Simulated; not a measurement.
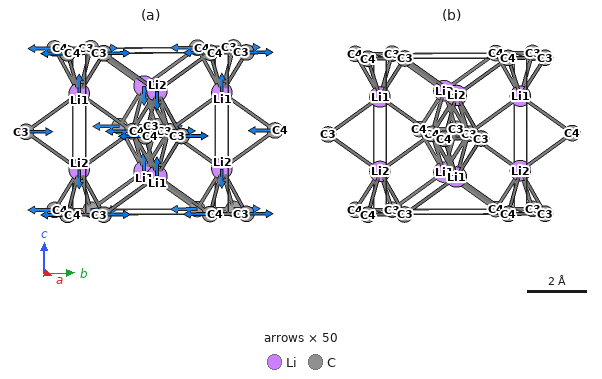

The structure of crystalline LiC (built on the LiC-type type) before (left) and after (right) a relaxation, at one scale. The blue arrows give the displacements (the part carried along by the change of the cell is left out), 50 times their true length.

Style: ball-and-stick. Shown: the conventional cell (2 times the calculation's cell), from a free direction. Lengths and directions refer to the drawn axes.

These are results of DFT PBEsol, scalar-relativistic, plane waves, PAW, not measurements.

The input:
```yaml
crystal:
  lattice:
    - [-1.8445299666, 2.4401131365, 2.7447737269]
    - [1.8445299666, -2.4401131365, 2.7447737269]
    - [1.8445299666, 2.4401131365, -2.7447737269]
  atoms:
    - { symbol: Li, position: [0.736, 0.236, 0.5] }
    - { symbol: Li, position: [0.264, 0.764, 0.5] }
    - { symbol: C, position: [0.1269, 0.0, 0.1269] }
    - { symbol: C, position: [0.8731, 0.0, 0.8731] }
basis:
  ecutwfc: 420
  ecutrho_ratio: 4
kpoints:
  mp_grid: { grid: [12, 12, 12] }
hamiltonian:
  xc: pbesol
scf:
  occupations: { method: gaussian, width: 0.05 }
output:
  forces: true
  stress: true
  eigenvalues: true
relax:
  f_tol: 0.01
  max_steps: 60
  cell: { stress_tol: 0.04 }
```

Command:
```bash
dft run input.yaml --threads 4 --pin off --max-ram 7168MiB --backend cpu --events-out ev --progress --plain --runs-dir out
```

Summarise the run.

Answer. The energy falls by 56.1 meV per cell of the calculation in 4 accepted moves (6 points after the start). Largest force component: 1.7 eV/Å at the start, 0.0048 eV/Å at the end. The pressure goes from −0.84 to 0.00 GPa. The SCF was repeated twice at an unchanged geometry on a basis and grid sized afresh for the cell, which shifted the energy by 3.4 meV per cell of the calculation at most. The largest moves relative to the cell, 0.019 Å, are those of C3 and C4. C4 goes along −b. By element the largest moves are C 0.019 Å, Li 0.014 Å. The volume changes by −7.9 %, with a 3.689 → 3.573 Å (−3.1 %), b 4.880 → 4.805 Å (−1.5 %), c 5.490 → 5.305 Å (−3.4 %). Near-neighbour distances that change, for instance: Li1–C3 2.426 → 2.347 Å, Li1–Li2 2.591 → 2.531 Å, Li1–C3 (another image) 2.235 → 2.179 Å, C3–C4 1.239 → 1.257 Å. The space group stays Immm (No. 71).

Run time: the PBEsol cell relaxation behind this (4 atoms in its input) took 14 s on 4 threads of Arm Neoverse V2, with a peak memory of 0.46 GiB. The host was shared, so the time is rough. The program was a development build.
